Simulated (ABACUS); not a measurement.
# Run report: Na, geometry relaxation (part 2 of 2)

Continued. System: Na (Im-3m, 1 atom in the cell). Method: Kohn-Sham DFT of a periodic cell, HLE16, SSSP 1.3 efficiency PBE, no spin polarisation (ABACUS 3.10.1); cutoff 748.31 eV, 7×7×7 k-mesh, fermi-dirac of 0.05 eV. The structure derives from an entry of the Crystallography Open Database.

Geometry of the input (Å; fractional positions):
```
-2.1410  2.1410  2.1410
2.1410  -2.1410  2.1410
2.1410  2.1410  -2.1410
Na 0.0000  0.0000  0.0000
```

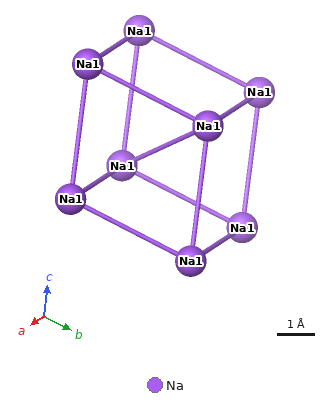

The geometry at step 1 of the log (ball-and-stick view of the cell of the calculation, seen slightly off an axis; atoms are numbered from 1 in the order of the input).

### What the program printed, continued
```
 PARALLEL PW FOR WAVE FUNCTIONS
     PROC   COLUMNS(POT)             PW
        1            219           2093
 --------------- sum -------------------
        1            219           2093

 SETUP NONLOCAL PSEUDOPOTENTIALS IN PLANE WAVE BASIS
 Na non-local projectors:
 projector 1 L=0
 projector 2 L=0
 projector 3 L=1
 projector 4 L=1
 projector 5 L=2
      TOTAL NUMBER OF NONLOCAL PROJECTORS = 13

 Init Non-Local PseudoPotential table :
 Init Non-Local-Pseudopotential done.

                                     npwx = 1721

 Make real space PAO into reciprocal space.
       max mesh points in Pseudopotential = 709
     dq(describe PAO in reciprocal space) = 0.01
                                    max q = 894

 number of pseudo atomic orbitals for Na is 3
WARNING: norm of atomic wavefunction # 3 of atomic type Na is 0.99685, renormalized

 -------------------------------------------
 SELF-CONSISTENT
 -------------------------------------------
                                 init_chg = atomic

 PW ALGORITHM --------------- ION=   1  ELEC=   1--------------------------------

 Notice: Threshold on eigenvalues was too large.
 hsover_error=0.09 > DRHO=0.0755469
 Origin diag ethr = 0.01
 New diag ethr = 0.00083941

 Density error is 0.0759393830938
                          Error Threshold = 0.000839410303027
----------------------------------------------------------
     Energy           Rydberg                 eV
----------------------------------------------------------
 E_KohnSham     -98.8289380190       -1344.6366843468
 E_Harris       -96.6055291786       -1314.3856551340
 E_Fermi        0.0837912636         1.1400386279
----------------------------------------------------------

 PW ALGORITHM --------------- ION=   1  ELEC=   2--------------------------------

 Density error is 0.000705577053499
                          Error Threshold = 0.000843770923264
----------------------------------------------------------
     Energy           Rydberg                 eV
----------------------------------------------------------
 E_KohnSham     -98.8442016819       -1344.8443571350
 E_Harris       -99.0622831029       -1347.8115070891
 E_Fermi        0.0624925457         0.8502547045
----------------------------------------------------------

 PW ALGORITHM --------------- ION=   1  ELEC=   3--------------------------------

 Density error is 2.84748625746e-05
                          Error Threshold = 7.83974503888e-06
----------------------------------------------------------
     Energy           Rydberg                 eV
----------------------------------------------------------
 E_KohnSham     -98.8441176321       -1344.8432135792
 E_Harris       -98.8501712098       -1344.9255767287
 E_Fermi        0.0618305998         0.8412484683
----------------------------------------------------------

 PW ALGORITHM --------------- ION=   1  ELEC=   4--------------------------------

 Density error is 1.05740942171e-06
                          Error Threshold = 3.16387361941e-07
----------------------------------------------------------
     Energy           Rydberg                 eV
----------------------------------------------------------
 E_KohnSham     -98.8440713149       -1344.8425834013
 E_Harris       -98.8445056788       -1344.8484932246
 E_Fermi        0.0624309770         0.8494170183
----------------------------------------------------------

 PW ALGORITHM --------------- ION=   1  ELEC=   5--------------------------------

 Density error is 9.89788420115e-07
                          Error Threshold = 1.17489935745e-08
----------------------------------------------------------
     Energy           Rydberg                 eV
----------------------------------------------------------
 E_KohnSham     -98.8441894761       -1344.8441910659
 E_Harris       -98.8436051998       -1344.8362415792
 E_Fermi        0.0613499376         0.8347087231
----------------------------------------------------------

 PW ALGORITHM --------------- ION=   1  ELEC=   6--------------------------------

 Density error is 3.97278839789e-08
                          Error Threshold = 1.09976491124e-08
----------------------------------------------------------
     Energy           Rydberg                 eV
----------------------------------------------------------
 E_KohnSham     -98.8442188503       -1344.8445907233
 E_Harris       -98.8446464511       -1344.8504085306
 E_Fermi        0.0615973871         0.8380754469
----------------------------------------------------------

 PW ALGORITHM --------------- ION=   1  ELEC=   7--------------------------------

 Density error is 5.37674601868e-09
                          Error Threshold = 4.41420933099e-10
----------------------------------------------------------
     Energy           Rydberg                 eV
----------------------------------------------------------
 E_KohnSham     -98.8442175671       -1344.8445732646
 E_KS(sigma->0) -98.8440385577       -1344.8421377169
 E_Harris       -98.8440148621       -1344.8418153219
 E_band         -20.6133943047       -280.4596176650
 E_one_elec     -89.6600219890       -1219.8871818561
 E_Hartree      46.4992771132        632.6551216200
 E_xc           -18.2610377682       -248.4541650403
 E_Ewald        -37.4220769043       -509.1534768927
 E_entropy(-TS) -0.0003580188        -0.0048710954
 E_descf        0.0000000000         0.0000000000
 E_exx          0.0000000000         0.0000000000
 E_Fermi        0.0616240847         0.8384386860
----------------------------------------------------------

 charge density convergence is achieved
 final etot is -1344.8445733 eV
 EFERMI = 0.83843868597 eV

 STATE ENERGY(eV) AND OCCUPATIONS    NSPIN == 1
 1/5 kpoint (Cartesian) = 0.0000 0.0000 0.0000 (1721 pws)
       1       -56.2347     0.00583090
       2       -27.9246     0.00583090
       3       -27.9246     0.00583090
       4       -27.9246     0.00583090
       5       -2.37083     0.00583090
       6        12.9902        0.00000
       7        12.9902        0.00000
       8        12.9902        0.00000
       9        13.8198        0.00000

 2/5 kpoint (Cartesian) = 0.034272 -0.034272 0.0000 (1677 pws)
       1       -56.2345      0.0699708
       2       -27.9287      0.0699708
       3       -27.9260      0.0699708
       4       -27.9246      0.0699708
       5       -2.01471      0.0699708
       6        9.73527    3.69824e-79
       7        11.4237        0.00000
       8        12.0326        0.00000
       9        12.2345        0.00000

 3/5 kpoint (Cartesian) = 0.068543 -0.068543 0.0000 (1665 pws)
       1       -56.2339      0.0699708
       2       -27.9377      0.0699708
       3       -27.9292      0.0699708
       4       -27.9245      0.0699708
       5      -0.958829      0.0699708
       6        6.19042    2.28125e-48
       7        10.0437    7.75168e-82
       8        10.9823        0.00000
       9        10.9842        0.00000

 4/5 kpoint (Cartesian) = 0.10281 -0.10281 0.0000 (1676 pws)
       1       -56.2334      0.0699708
       2       -27.9449      0.0699708
       3       -27.9317      0.0699708
       4       -27.9245      0.0699708
       5       0.746004      0.0604531
       6        3.23641    1.03839e-22
       7        9.34428    9.20733e-76
       8        10.3571    1.46811e-84
       9        10.4361    3.02294e-85

 5/5 kpoint (Cartesian) = 0.034272 0.034272 -0.068543 (1679 pws)
       1       -56.2340       0.139942
       2       -27.9349       0.139942
       3       -27.9276       0.139942
       4       -27.9256       0.139942
       5       -1.30870       0.139942
       6        7.78932    5.90614e-62
       7        8.54917    1.48383e-68
       8        10.8593        0.00000
       9        12.5007        0.00000

------------------------------------------------------------------------------------------
 TOTAL-FORCE (eV/Angstrom)
------------------------------------------------------------------------------------------
                       Na1         0.0000000000         0.0000000000         0.0000000000
------------------------------------------------------------------------------------------

----------------------------------------------------------------
 TOTAL-STRESS (KBAR)
----------------------------------------------------------------
         0.4406266650         0.0000000000         0.0000000000
         0.0000000000         0.4406266650         0.0000000000
        -0.0000000000        -0.0000000000         0.4406266650
----------------------------------------------------------------
 TOTAL-PRESSURE: 0.440627 KBAR

 --------------------------------------------
 !FINAL_ETOT_IS -1344.8445732646105171 eV
 --------------------------------------------
```

### File opt.log
```
      Step          Energy          fmax
BFGS:    0    -1344.839475        0.141300
BFGS:    1    -1344.840268        0.130693
BFGS:    2    -1344.844573        0.009959
```

### Standard output
```
ABACUS v3.10.1

               Atomic-orbital Based Ab-initio Computation at UStc

 dft_functional readin is: GGA_XC_HLE16
 dft_functional in pseudopot file is: PBE
 Please make sure this is what you need

%%%%%%%%%%%%%%%%%%%%%%%%%%%%%%%%%%%%%%%%%%%%%%%%%%%%%%%%%%%%%%%%%%%%%%%%%%%%%%%%%%%%%%%%%%%%%%%%%%%%%%%%%
 Warning: the number of valence electrons in pseudopotential > 1 for Na: [Ne] 3s1
 Pseudopotentials with additional electrons can yield (more) accurate outcomes, but may be less efficient.
 If you're confident that your chosen pseudopotential is appropriate, you can safely ignore this warning.
%%%%%%%%%%%%%%%%%%%%%%%%%%%%%%%%%%%%%%%%%%%%%%%%%%%%%%%%%%%%%%%%%%%%%%%%%%%%%%%%%%%%%%%%%%%%%%%%%%%%%%%%%

 UNIFORM GRID DIM        : 36 * 36 * 36
 UNIFORM GRID DIM(BIG)   : 45 * 45 * 45
 UNIFORM GRID DIM(DENSE) : 45 * 45 * 45
func,idGGA_XC_HLE16 545
 ---------------------------------------------------------
 Self-consistent calculations for electrons
 ---------------------------------------------------------
 SPIN    KPOINTS         PROCESSORS  THREADS
 1       20              4           4
 ---------------------------------------------------------
 Use plane wave basis
 ---------------------------------------------------------
 ELEMENT NATOM       XC
 Na      1
 ---------------------------------------------------------
 Initial plane wave basis and FFT box
 ---------------------------------------------------------
 -------------------------------------------
 SELF-CONSISTENT :
 -------------------------------------------
 START CHARGE      : atomic
 ITER       ETOT/eV          EDIFF/eV         DRHO
 DA1     -1.34463668e+03   0.00000000e+00   7.5939e-02
 DA2     -1.34484436e+03  -2.07672788e-01   7.0558e-04
 DA3     -1.34484321e+03   1.14355579e-03   2.8475e-05
 DA4     -1.34484258e+03   6.30177837e-04   1.0574e-06
 DA5     -1.34484419e+03  -1.60766458e-03   9.8979e-07
 DA6     -1.34484459e+03  -3.99657391e-04   3.9728e-08
 DA7     -1.34484457e+03   1.74586962e-05   5.3767e-09
----------------------------------------------------------------
 TOTAL-STRESS (KBAR)
----------------------------------------------------------------
         0.4406266650         0.0000000000         0.0000000000
         0.0000000000         0.4406266650         0.0000000000
        -0.0000000000        -0.0000000000         0.4406266650
----------------------------------------------------------------
 TOTAL-PRESSURE: 0.440627 KBAR
```

### Trajectory as extended XYZ (Å, eV, eV/Å), 3 frames, from step=0 to step=2
```
1
Lattice="-2.1410 2.1410 2.1410 2.1410 -2.1410 2.1410 2.1410 2.1410 -2.1410" Properties=species:S:1:pos:R:3:forces:R:3 step=0 energy=-1344.83948 pressure_GPa=-0.58
Na    0.0000    0.0000    0.0000    0.0000   0.0000   0.0000
1
Lattice="-2.1367 2.1367 2.1367 2.1367 -2.1367 2.1367 2.1367 2.1367 -2.1367" Properties=species:S:1:pos:R:3:forces:R:3 step=1 energy=-1344.84027 pressure_GPa=-0.54
Na    0.0000    0.0000    0.0000    0.0000   0.0000   0.0000
1
Lattice="-2.0842 2.0842 2.0842 2.0842 -2.0842 2.0842 2.0842 2.0842 -2.0842" Properties=species:S:1:pos:R:3:forces:R:3 step=2 energy=-1344.84457 pressure_GPa=0.04
Na    0.0000    0.0000    0.0000    0.0000   0.0000   0.0000
```
